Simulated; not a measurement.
Zn2SiH2O5 (space group Imm2, No. 44). Coordinates: coordinates from a relaxation with DFT PBE+D3(BJ), scalar-relativistic, plane waves, PAW.

```xyz
40
Lattice="8.4545 0.0000 0.0000 0.0000 10.7989 0.0000 0.0000 0.0000 5.1125" Properties=species:S:1:pos:R:3 pbc="T T T"
Zn    1.7259    9.0581    5.0984
Zn    6.7286    1.7408    5.0984
Zn    6.7286    9.0581    5.0984
Zn    1.7259    1.7408    5.0984
Si    4.2272    3.8239    5.0626
Si    4.2272    6.9750    5.0626
H     3.2117    0.0000    4.2009
H     5.2428    0.0000    4.2009
H     3.4746    0.0000    1.7808
H     4.9798    0.0000    1.7808
O     5.5868    3.1818    4.4152
O     2.8676    7.6171    4.4152
O     2.8676    3.1818    4.4152
O     5.5868    7.6171    4.4152
O     4.2272    3.6315    1.5697
O     4.2272    7.1674    1.5697
O     2.6078    0.0000    4.9686
O     5.8466    0.0000    4.9686
O     0.0000    0.0000    2.0443
O     4.2272    0.0000    2.4082
Zn    5.9531    3.6586    2.5422
Zn    2.5014    7.1403    2.5422
Zn    2.5014    3.6586    2.5422
Zn    5.9531    7.1403    2.5422
Si    0.0000    9.2234    2.5063
Si    0.0000    1.5756    2.5063
H     7.4389    5.3995    1.6446
H     1.0156    5.3995    1.6446
H     7.7019    5.3995    4.3371
H     0.7526    5.3995    4.3371
O     1.3596    8.5813    1.8590
O     7.0949    2.2177    1.8590
O     7.0949    8.5813    1.8590
O     1.3596    2.2177    1.8590
O     0.0000    9.0310    4.1259
O     0.0000    1.7680    4.1259
O     6.8350    5.3995    2.4123
O     1.6194    5.3995    2.4123
O     4.2272    5.3995    4.6006
O     0.0000    5.3995    4.9644
```

Describe how the polyhedra about Zn are linked (bonds: O–Zn below 2.2 Å).

Zn: ZnO4 tetrahedron, sharing corners with four neighbours.

They form a three-dimensional framework of corner-sharing tetrahedra.

Centre to centre across a shared corner: 3.29 to 3.48 Å.

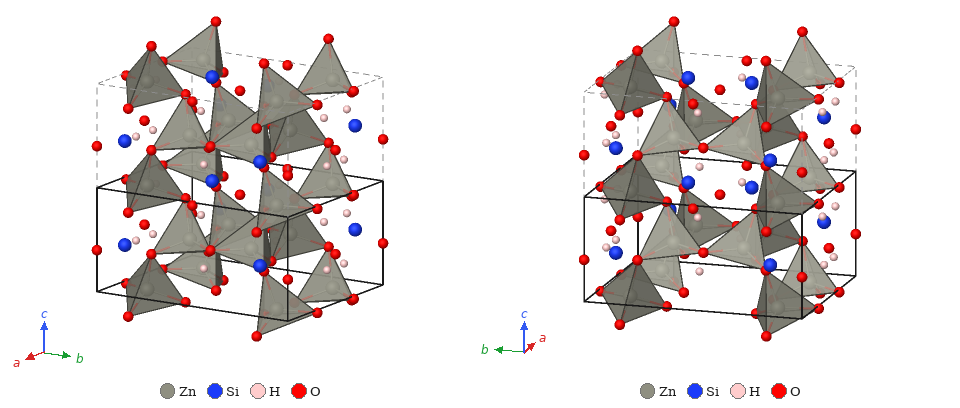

Polyhedra are drawn about Zn (bonds: O–Zn below 2.2 Å); other atoms are plain spheres. Two views of the same piece.

The PBE+D3(BJ) cell relaxation behind this (20 atoms in its input) took 31 s of wall time on 4 threads of Arm Neoverse V2, with a peak memory of 0.88 GiB. The command was `dft run input.yaml --threads 4 --pin off --max-ram 9216MiB --backend cpu --events-out ev --progress --plain --runs-dir out`. The host was shared, and the program was a development build.
